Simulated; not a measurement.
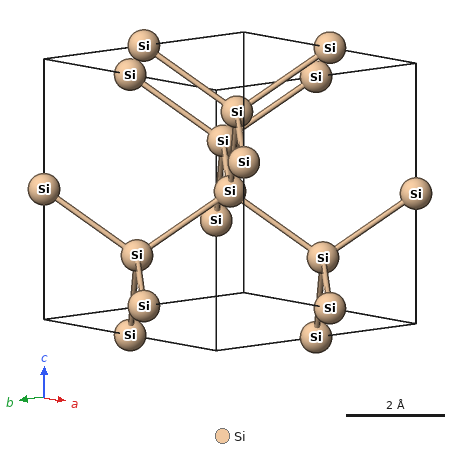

This is a crystal of Si (set up in Fd-3m). Style: ball-and-stick. Shown: the conventional cell (4 times the calculation's cell), from a free direction. Lengths and directions refer to the drawn axes.

Method: DFT, LDA, PAW with the program's default frozen-core files, scalar-relativistic. Set-up: plane-wave cutoff 420 eV; k-point mesh 11 × 11 × 11; occupations fermi dirac; smearing width 0.08 eV; no spin polarisation.

Change: The cell is strained by +2.0 % along c and none across it (volume +2.0 %), the atoms keeping their fractional coordinates. No relaxation follows.

What does the calculation give for the changed structure?

Answer. Some distances before and after: Si–Si 2.352 → 2.367 Å. The space group (tolerance 0.01 Å) goes from Fd-3m (No. 227) to I4_1/amd (No. 141). The energy rises by 7.5 meV per atom. The pressure goes from −1.5 to −3.2 GPa. The principal stresses (compression positive) are −4.5 GPa along c and −2.6 GPa across it. All forces vanish by symmetry.

The changed structure in the same view:

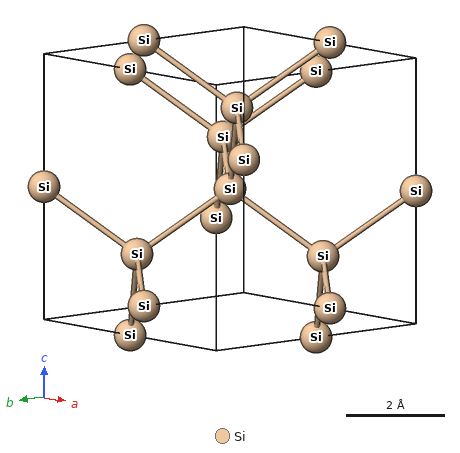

Cost: of two timed runs behind this (inputs of 2 atoms), the shorter needed 2.8 s of wall time and the longer 20 s, on one thread of Intel Xeon 6975P-C (Granite Rapids) or Intel Xeon Platinum 8488C (Sapphire Rapids). The hosts were shared, so the times are rough. The program was a development build.
